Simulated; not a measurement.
# ScAl: what the fields show

```
Sc Al
1.0
     3.29071    0.00000    0.00000
     0.00000    0.00000   -4.33681
    -1.64536    5.50863    0.00000
Sc Al
2 2
Direct
  0.19857 0.74895 0.34645
  0.84684 0.27585 0.67348
  0.42667 0.73333 0.85358
  0.52793 0.24188 0.12649
```

Space group P1; a structure from a database of computed crystals, not necessarily the ambient phase; changed on purpose from its base cell (all atoms moved at random, sigma 0.1 A a component); not relaxed (largest force 1.2 eV/Å).

Level of theory: DFT PBEsol, scalar-relativistic, plane waves, PAW.

Core electrons are frozen (PAW), and the valence fields are smoothed inside the atomic spheres.

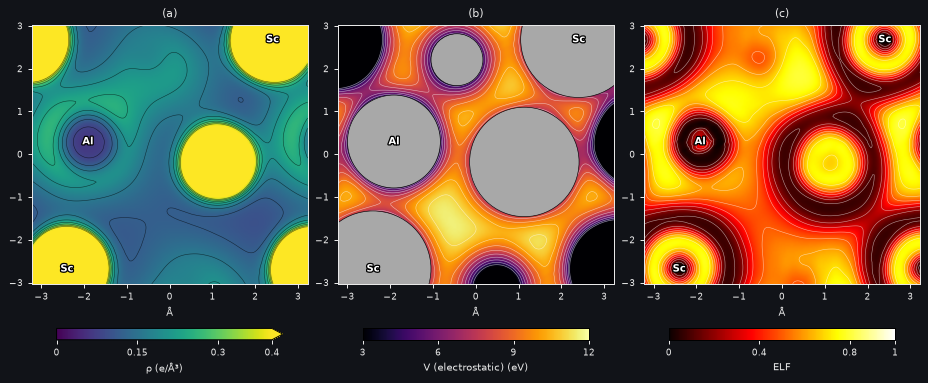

Figure 1. (a) valence pseudo-density; (b) electrostatic potential energy of an electron; (c) electron localisation function on the (110) plane of the conventional cell. Grey discs cover the atomic cores in the potential map.

Describe what can be read from this map.

The plane passes through Sc and Al nuclei.
Atoms just off the plane (Sc, 0.4 Å away and Al, 0.9 Å away) can leave unmarked features too.
Between the atoms the lowest density in this plane is 0.1 e/Å³.
The features right at Sc lie inside the PAW spheres, where the map follows smoothed inner orbitals and isn't to be read closely.
Outside the cores the potential energy rises away from the atoms and is highest about 1.7 Å from the nearest atoms; its zero is arbitrary.

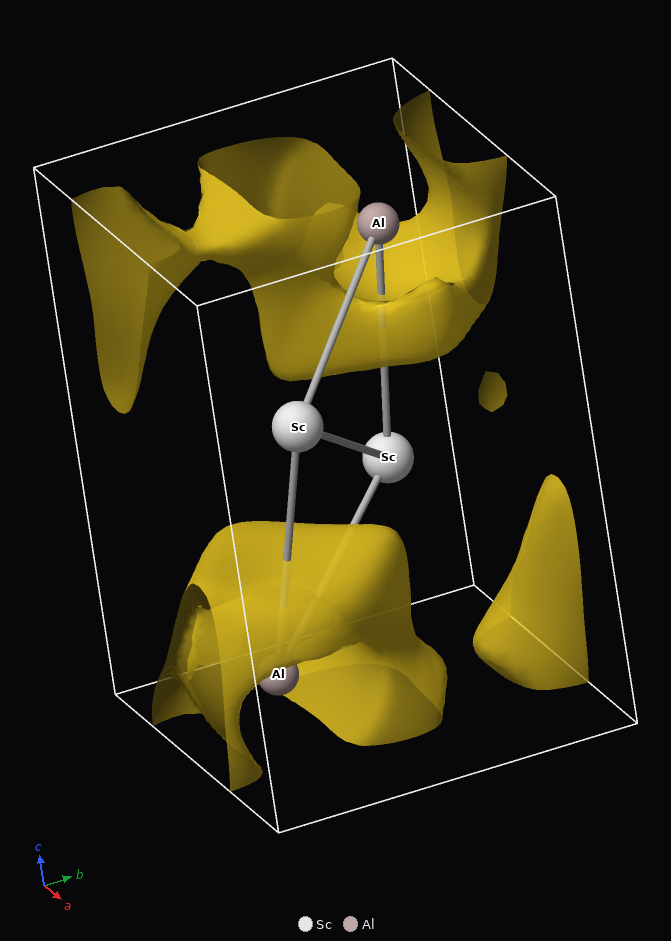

Figure 2. Isosurface of the ELF at 0.65 (yellow), seen at an oblique angle. Only the valence region is drawn (cores and ρ < 0.01 e/Å³ removed). Sticks mark near contacts.

Identify the bonds, lone pairs and shells in this picture.

The ELF exceeds this value in channels that run through the cell in one direction, counted in one cell of 4 atoms. Any copies at cell faces, edges or corners count once. Along the contacts the grid gives the following. Al–Al (2.61 Å): the ELF peaks at about 0.80 between the atoms. Sc–Al (2.74 Å): the ELF peaks at about 0.60 in the valence shell of Al, 1.0 Å from its nucleus, and is about 0.30 at the midpoint.

Does the calculation make it a metal, or give it a gap?

It has no gap at the Fermi level in this calculation.

Cost: the PBEsol single point behind this (4 atoms in its input) took 37 s on 2 threads of Arm Neoverse V1, with a peak memory of 0.71 GiB. Command: `dft run input.yaml --threads 2 --pin off --max-ram 5120MiB --backend cpu --events-out ev --progress --plain --runs-dir out`. The host was shared with other jobs. The program was a development build.
